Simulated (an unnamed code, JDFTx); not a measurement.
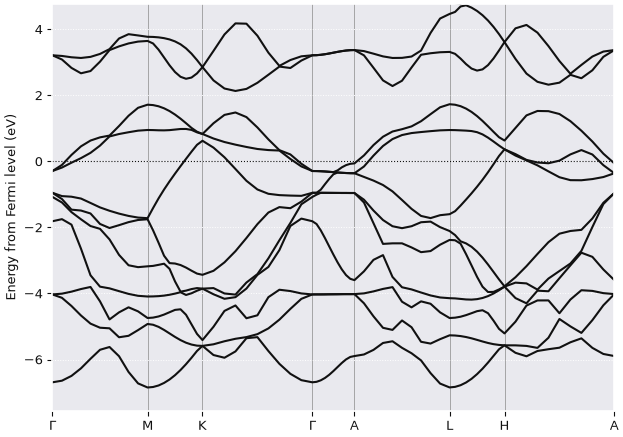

Band structure. Energies are counted from the Fermi level. The path runs straight from each named point to the next.

### Which of these calculations gave it?
A. rocksalt HfC, space group Fm-3m, 2 atoms in the primitive cell (cubic a = 4.650 Å); LDA
B. CdI2-type MoS₂, space group P-3m1, 3 atoms in the cell (a = 3.227 Å, c = 6.312 Å (hexagonal axes)); PBEsol
C. rocksalt TaC, space group Fm-3m, 2 atoms in the primitive cell (cubic a = 4.446 Å); PBEsol+U

B. A metal: 3 bands cross the Fermi level along this path. At L the nearest levels lie 1.60 eV below and 0.95 eV above the Fermi level. A hexagonal (primitive) lattice: the path Γ–M–K–Γ–A–L–H–A runs through the special points of its Brillouin zone.

unnamed code; PBEsol, all-electron LAPW, no spin polarisation, no spin-orbit coupling, 9×9×4 k mesh, Fermi-Dirac smearing of 0.05 eV.

Spin-orbit coupling is left out, which matters for Mo. The k mesh is thin for a metal, so its Fermi level is uncertain. The cell is at −3 GPa in this functional. The usual form of MoS2 is the layered 2H or 3R polytype. Bands are joined in order of energy, so crossings between the computed points show as kinks or gaps.

Timing: 3 timed runs behind this (inputs of 2 to 3 atoms) needed 3.6 to 38 s of wall time each, on 1 to 2 threads of AMD EPYC 9R45 (Zen 5) or Intel Xeon Platinum 8488C (Sapphire Rapids). The hosts were shared, and the unnamed code was a development build.
